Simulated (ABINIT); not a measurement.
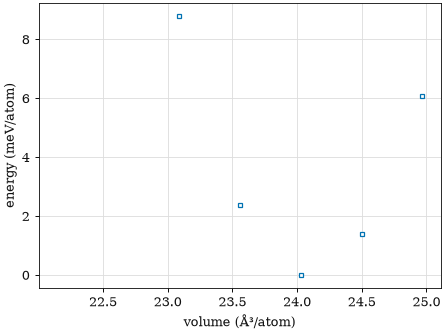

The picture above shows the energy against volume for PrS, space group Fm-3m (No. 225).

The given structure:
```xyz
2
Lattice="0.0000 2.8666 2.8666 2.8666 0.0000 2.8666 2.8666 2.8666 0.0000" Properties=species:S:1:pos:R:3 pbc="T T T"
Pr    0.0000    0.0000    0.0000
S     2.8666    2.8666    2.8666
```

Method: plane-wave DFT, collinear spins; energies at scaled volumes of the given cell, shape and fractions fixed, counted from the fit's minimum, third-order Birch-Murnaghan fit (ABINIT 10.8.3). Level: PBE, collinear spin.

k mesh 8×8×8; occupations Fermi–Dirac; smearing width 0.05 eV; potentials JTH PAW PBE v2.0; wave cutoff 544.2 eV; program settings ecut fine grid 1088.46 eV.

The points at volume 22.14 Å³/atom and 22.61 Å³/atom are left out of the plot. What values does the calculation give there?

```tsv
volume (Å³/atom)	energy (meV/atom)
22.14	35.56
22.61	19.68
```

Limits of the calculation: may lie on a higher state; pressures at fixed basis lie under the slope of the energies.

Timing: the PBE equation of state behind this (2 atoms in its input) took 6.2 min on one thread of Arm Neoverse V2. The command was `abinit run.abi > log 2>&1`. The host was shared with other jobs, which can slow a run.
